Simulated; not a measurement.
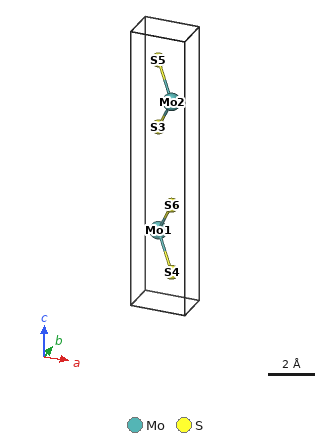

**Figure 1.** The structure (ball-and-stick view of the cell of the calculation, seen slightly off an axis; atoms are numbered from 1 in the order of the input). Near neighbours in the crystal (not all of them lie inside the picture): Mo has 6 S at 2.37 Å; S has 3 Mo at 2.37 Å.

## Two runs on MoS2

System: MoS2 (6 atoms in the cell).
Method of run A: DFT PBE+U, scalar-relativistic, plane waves, PAW, Ueff = 4 eV on Mo atom 1 d; Ueff = 4 eV on Mo atom 2 d, no spin polarisation.

The structure derives from an entry of the Crystallography Open Database. Text and figures count atoms from 1; the logs count them from 0 in places.

### Input, run A
```yaml
crystal:
  lattice:
    - [3.16100152, 0.0, 0.0]
    - [-1.58050076, 2.73750762, 0.0]
    - [0.0, 0.0, 12.2949997]
  atoms:
    - { symbol: Mo, position: [0.3333333333, 0.6666666667, 0.25] }
    - { symbol: Mo, position: [0.6666666667, 0.3333333333, 0.75] }
    - { symbol: S, position: [0.3333333333, 0.6666666667, 0.6275] }
    - { symbol: S, position: [0.6666666667, 0.3333333333, 0.1275] }
    - { symbol: S, position: [0.3333333333, 0.6666666667, 0.8725] }
    - { symbol: S, position: [0.6666666667, 0.3333333333, 0.3725] }
basis:
  ecutwfc: 420
  ecutrho_ratio: 4
kpoints:
  mp_grid: { grid: [7, 7, 2] }
hamiltonian:
  xc: pbe
  hubbard:
    sites: [{ site: 0, l: d, u_eff: 4.0 }, { site: 1, l: d, u_eff: 4.0 }]
scf:
  occupations: { method: gaussian, width: 0.05 }
  lower_state_search: "off"
  max_iter: 150
output:
  forces: true
  stress: true
  eigenvalues: true
  populations: true
  hubbard: { sites: [{ site: 0, l: d }, { site: 1, l: d }] }
```

Launched with:
```bash
dft run input.yaml --threads 4 --pin off --max-ram 6144MiB --backend cpu --events-out ev --progress --plain --runs-dir out
```

Hardware: 4 threads of Arm Neoverse V2, 24 GiB of memory available, shared host.

### Output, shortened to warnings, some set-up lines, iterations and results (run A)
```
Basis set: ecut = 420 eV, 2057 PW (Γ), exchange–correlation on 48×48×180 points (8 copies of the dense FFT grid, shifted against one another)
Symmetry: 24 space group operations
k-points: 16 of 98
Initial density: superposition of atomic densities (chi_scale 0.1, normalization cell, long waves of neutral atoms under a Hubbard term (reshape's long-wave potential 0.07 eV rms, cloud 2.59 Å wide))
[...]
SCF iter   1: F=—  HF=-13516.860835 eV  |F-HF|=—  |Δ(HF+E_count)|=         —  Δρ=6.25e-2  dr2=4.98e0  ethr=3.10e-3  ⟨swp⟩=6.9  Hψ=2304  notcnv=0
SCF iter   2: F=—  HF=-13515.740048 eV  |F-HF|=—  |Δ(HF+E_count)|=    1.12e0  Δρ=2.59e-2  dr2=1.43e0  ethr=3.10e-3  ⟨swp⟩=2.6  Hψ=1067  notcnv=0  defer=27
SCF iter   3: F=—  HF=-13515.549025 eV  |F-HF|=—  |Δ(HF+E_count)|=   1.91e-1  Δρ=1.40e-2  dr2=3.18e-1  ethr=2.74e-3  ⟨swp⟩=2.8  Hψ=740  notcnv=0  defer=27
SCF iter   4: F=—  HF=-13515.491905 eV  |F-HF|=—  |Δ(HF+E_count)|=   5.71e-2  Δρ=2.66e-3  dr2=1.12e-2  ethr=6.12e-4  ⟨swp⟩=2.3  Hψ=784  notcnv=0  defer=27
SCF iter   5: F=—  HF=-13515.495432 eV  |F-HF|=—  |Δ(HF+E_count)|=   3.53e-3  Δρ=6.45e-4  dr2=6.19e-4  ethr=2.15e-5  ⟨swp⟩=2.4  Hψ=855  notcnv=0  defer=24
SCF iter   6: F=—  HF=-13515.496232 eV  |F-HF|=—  |Δ(HF+E_count)|=   8.01e-4  Δρ=2.18e-4  dr2=7.43e-5  ethr=1.19e-6  ⟨swp⟩=2.1  Hψ=793  notcnv=0  defer=24
SCF iter   7: F=—  HF=-13515.496290 eV  |F-HF|=—  |Δ(HF+E_count)|=   5.78e-5  Δρ=4.46e-5  dr2=2.87e-6  ethr=1.43e-7  ⟨swp⟩=2.0  Hψ=755  notcnv=0  defer=24
SCF iter   8: F=-13515.496293 eV  HF=-13515.496293 eV  |F-HF|=7.16e-8  |Δ(HF+E_count)|=   3.18e-6  Δρ=8.83e-6  dr2=8.78e-8  ethr=1.92e-10  ⟨swp⟩=9.2  Hψ=2707  notcnv=0
SCF 1 converged in 8 iterations: F = -13515.496293 eV  dr2 = 8.78e-8
SCF converged after 8 iterations
Free energy (F): -13515.496293 eV
Harris-Foulkes:  -13515.496293 eV  (|F-HF|=7.16e-8)
Internal energy: -13515.496293 eV  (E = F + TS)
E sigma→0 (E₀):  -13515.496293 eV
Fermi energy:    11.404586 eV
--- Per-component energies (eV) ---
  E_band       = -312.005241
  E_kinetic    = 1320.134703
  E_local      = -4081.181490  (includes V_loc(G=0)·N_el)
  E_nonlocal   = 399.174021
  E_hartree    = 1586.112856
  E_xc         = -759.762292
  E_vxc        = -813.693339  (∫ρ·V_xc dr)
  E_hubbard    = 9.861916  (on-site DFT+U / exact-exchange correction)
  E_vhub       = -1.183601  (the Hubbard potential's part of the band-sum identity)
  E_paw        = -8803.724780  (= ΣΔE_a)
  E_vpaw       = -307.493083  (= ΣTr[D̂ρ^β])
  E_aug_tail   = 0.000068  (compensation charges beyond the density's cutoff)
  E_ewald      = -3186.111296
  E_smearing   = -0.000000  (= −TS)
  E_closure    = 0.000000  (closes the sum)
  Σ components = -13515.496293   (vs F -13515.496293, Δ=0.00e0)
--- Forces (eV/Å), atoms counted from 1 ---
  atom   1  Mo     0.00000000    -0.00000000     0.00000000
  atom   2  Mo     0.00000000     0.00000000     0.00000000
  atom   3  S     -0.00000000     0.00000000    -1.20154658
  atom   4  S     -0.00000000    -0.00000000    -1.20154658
  atom   5  S     -0.00000000     0.00000000     1.20154658
  atom   6  S     -0.00000000    -0.00000000     1.20154658
  max |Σ_I F_I| component: 4.44e-16 eV/Å
--- Stress (GPa, compression-positive) ---
        6.685629       0.000000       0.000000
        0.000000       6.685629       0.000000
        0.000000       0.000000      13.138437
  P = ⅓ Tr σ = 8.8366 GPa (88.366 kbar)
Occupation matrices written to [file]
--- Löwdin populations: 6 sites ---
  site symbol       q [e]
     0     Mo     13.7214
     1     Mo     13.7214
     2      S      6.0375
     3      S      6.0375
     4      S      6.0375
     5      S      6.0375
  spilling = 0.007833 (of n_electrons = 52.000000)
--- Occupation matrices: 2 shells (run DFT+U table (all-electron-ortho-atomic); ε = 4.04e-3) ---
  Mo0 d_4D: site group D3h (-6m2)
  Mo0 d_4D -      Tr n = 2.6134  λ = 0.469 0.469 0.529 0.529 0.617  [2× xz 0.50 E''(1.00) | 2× x2-y2 0.50 E'(1.00) | z2 1.00 A1'(1.00)]
  Mo1 d_4D: site group D3h (-6m2)
  Mo1 d_4D -      Tr n = 2.6134  λ = 0.469 0.469 0.529 0.529 0.617  [2× xz 0.50 E''(1.00) | 2× x2-y2 0.50 E'(1.00) | z2 1.00 A1'(1.00)]
  Tr n, λ and their labels are of the run-group-symmetrised matrices; stabiliser: 48 of 48 elements of G0×{1,Θ} (closed), max defect 2.6e-15 at τ = 8.6e-4
```

The input of run B differs as follows (lines with − go, lines with + come):
```diff
+magnetization:
+  spin_polarized: true
+  initial_magnetization: 0.0
+  spin_locking: { lock_magnetization: hard }
```

What does this change do to the results?

The total moment is fixed by the input in run B, so the state need not be the lowest. The energy is the same within 0.01 meV per atom. With spin allowed, the absolute moment of the cell comes to 0.00 μB. No starting moments were typed, and not all magnetic orders were tried. The SCF takes 9 iterations against 8.

### Output, shortened to warnings, some set-up lines, iterations and results (run B)
```
Warning: output.stress: scf.convergence.dr2_threshold = 1e-7 eV (the SCF's general default) is looser than the 6e-10 eV advised for a printed stress (1e-10 eV for each atom of the cell: 6). What an SCF threshold leaves in a stress goes as its square root, and in the free energy as the threshold itself, and one threshold admits the most on a small cell: of the crystals measured, under no hybrid …
Basis set: ecut = 420 eV, 2057 PW (Γ), exchange–correlation on 48×48×180 points (8 copies of the dense FFT grid, shifted against one another)
Symmetry: 24 space group operations
k-points: 16 of 98
Initial density: superposition of atomic densities (chi_scale 0.1, normalization cell, long waves kept (reshape's long-wave potential 0.07 eV rms))
[...]
SCF iter   1: F=—  HF=-13516.888030 eV  |F-HF|=—  |Δ(HF+E_count)|=         —  Δρ=3.08e-2 (↑3.08e-2 ↓3.08e-2)  dr2=4.94e0  dr2_m=0.00e0  M=0.000 μB ∫|m|=0.000 μB  β_m=0.30  …
SCF iter   2: F=—  HF=-13516.026527 eV  |F-HF|=—  |Δ(HF+E_count)|=   8.62e-1  Δρ=1.88e-2 (↑1.88e-2 ↓1.88e-2)  dr2=2.06e0  dr2_m=0.00e0  M=0.000 μB ∫|m|=0.000 μB  β_m=0.49  …
SCF iter   3: F=—  HF=-13515.553480 eV  |F-HF|=—  |Δ(HF+E_count)|=   4.73e-1  Δρ=6.87e-3 (↑6.87e-3 ↓6.87e-3)  dr2=3.55e-1  dr2_m=0.00e0  M=0.000 μB ∫|m|=0.000 μB  β_m=0.66  …
SCF iter   4: F=—  HF=-13515.491218 eV  |F-HF|=—  |Δ(HF+E_count)|=   6.23e-2  Δρ=1.79e-3 (↑1.79e-3 ↓1.79e-3)  dr2=1.74e-2  dr2_m=0.00e0  M=0.000 μB ∫|m|=0.000 μB  β_m=0.83  …
SCF iter   5: F=—  HF=-13515.495317 eV  |F-HF|=—  |Δ(HF+E_count)|=   4.10e-3  Δρ=4.61e-4 (↑4.61e-4 ↓4.61e-4)  dr2=1.45e-3  dr2_m=0.00e0  M=0.000 μB ∫|m|=0.000 μB  β_m=0.92  …
SCF iter   6: F=—  HF=-13515.496116 eV  |F-HF|=—  |Δ(HF+E_count)|=   7.99e-4  Δρ=1.17e-4 (↑1.17e-4 ↓1.17e-4)  dr2=6.57e-5  dr2_m=0.00e0  M=0.000 μB ∫|m|=0.000 μB  β_m=0.96  …
SCF iter   7: F=—  HF=-13515.496282 eV  |F-HF|=—  |Δ(HF+E_count)|=   1.66e-4  Δρ=3.26e-5 (↑3.26e-5 ↓3.26e-5)  dr2=6.10e-6  dr2_m=0.00e0  M=0.000 μB ∫|m|=0.000 μB  β_m=0.98  …
SCF iter   8: F=—  HF=-13515.496293 eV  |F-HF|=—  |Δ(HF+E_count)|=   1.16e-5  Δρ=4.70e-6 (↑4.70e-6 ↓4.70e-6)  dr2=1.08e-7  dr2_m=0.00e0  M=0.000 μB ∫|m|=0.000 μB  β_m=0.99  …
SCF iter   9: F=-13515.496293 eV  HF=-13515.496293 eV  |F-HF|=5.48e-10  |Δ(HF+E_count)|=   1.50e-7  Δρ=1.22e-6 (↑1.22e-6 ↓1.22e-6)  dr2=8.04e-9  dr2_m=0.00e0  M=0.000 μB …
SCF 1 converged in 9 iterations: F = -13515.496293 eV  dr2 = 8.04e-9
SCF converged after 9 iterations
Stability checked in part: among states of this total moment the steps that led to this state did not find it unstable. No probe was made; neither looks for a lower state of another moment (fixed_total_moment; see scf.lower_state_search)
Magnetization: 0.0000 μB (26.0000 up, 26.0000 down)
Absolute magnetization: 0.0000 μB (∫|ρ↑−ρ↓|)
Spin contamination: 0.0000 ħ² per cell (⟨S²⟩ above its minimum at these occupations)
Per-site moments (μB) at R_I (Å): [(0.0, 0.9760741621119455), (0.0, 0.9760741621119459), (0.0, 0.9760741621119459), (0.0, 0.9760741621119455), (0.0, 0.9760741621119459), (0.0, 0.9760741621119455)]
Free energy (F): -13515.496293 eV
Harris-Foulkes:  -13515.496293 eV  (|F-HF|=5.48e-10)
Internal energy: -13515.496293 eV  (E = F + TS)
E sigma→0 (E₀):  -13515.496293 eV
Fermi energy:    11.404563 (↑ 11.404563, ↓ 11.404563) eV
--- Per-component energies (eV) ---
  E_band       = -312.005862
  E_kinetic    = 1320.136082
  E_local      = -4081.189448  (includes V_loc(G=0)·N_el)
  E_nonlocal   = 399.175770
  E_hartree    = 1586.118579
  E_xc         = -759.762109
  E_vxc        = -813.693127  (∫ρ·V_xc dr)
  E_hubbard    = 9.861912  (on-site DFT+U / exact-exchange correction)
  E_vhub       = -1.183656  (the Hubbard potential's part of the band-sum identity)
  E_paw        = -8803.725851  (= ΣΔE_a)
  E_vpaw       = -307.494026  (= ΣTr[D̂ρ^β])
  E_aug_tail   = 0.000068  (compensation charges beyond the density's cutoff)
  E_ewald      = -3186.111296
  E_smearing   = -0.000000  (= −TS)
  E_closure    = -0.000000  (closes the sum)
  Σ components = -13515.496293   (vs F -13515.496293, Δ=0.00e0)
--- Forces (eV/Å), atoms counted from 1 ---
  atom   1  Mo     0.00000000    -0.00000000     0.00000000
  atom   2  Mo     0.00000000     0.00000000     0.00000000
  atom   3  S     -0.00000000     0.00000000    -1.20152238
  atom   4  S     -0.00000000    -0.00000000    -1.20152238
  atom   5  S     -0.00000000     0.00000000     1.20152238
  atom   6  S     -0.00000000    -0.00000000     1.20152238
  max |Σ_I F_I| component: 2.78e-17 eV/Å
--- Stress (GPa, compression-positive) ---
        6.685492       0.000000       0.000000
        0.000000       6.685492       0.000000
        0.000000       0.000000      13.137925
  P = ⅓ Tr σ = 8.8363 GPa (88.363 kbar)
Occupation matrices written to [file]
--- Löwdin populations: 6 sites ---
  site symbol       q [e]    m [muB]
     0     Mo     13.7214     0.0000
     1     Mo     13.7214     0.0000
     2      S      6.0375     0.0000
     3      S      6.0375     0.0000
     4      S      6.0375     0.0000
     5      S      6.0375     0.0000
  spilling = 0.007833 (of n_electrons = 52.000000)
[...]
```

### The two runs side by side

| quantity | run A | run B |
| --- | --- | --- |
| outcome | converged | converged |
| free energy per atom (eV) | −2252.5827 | −2252.5827 |
| gap on the mesh (eV) | 0.93 | 0.93 |
| pressure (GPa) | 8.84 | 8.84 |
| largest force (eV/Å) | 1.202 | 1.202 |
| SCF iterations | 8 | 9 |
| irreducible k-points | 16 | 16 |
| plane waves at Γ | 2057 | 2057 |
| net moment of the cell (μB) | – | 0.00 |
| absolute moment of the cell (μB) | – | 0.00 |
| wall time (shared host) | 1.5 s | 1.6 s |

For run B: Warnings: the SCF threshold is looser than advised for the printed stress.
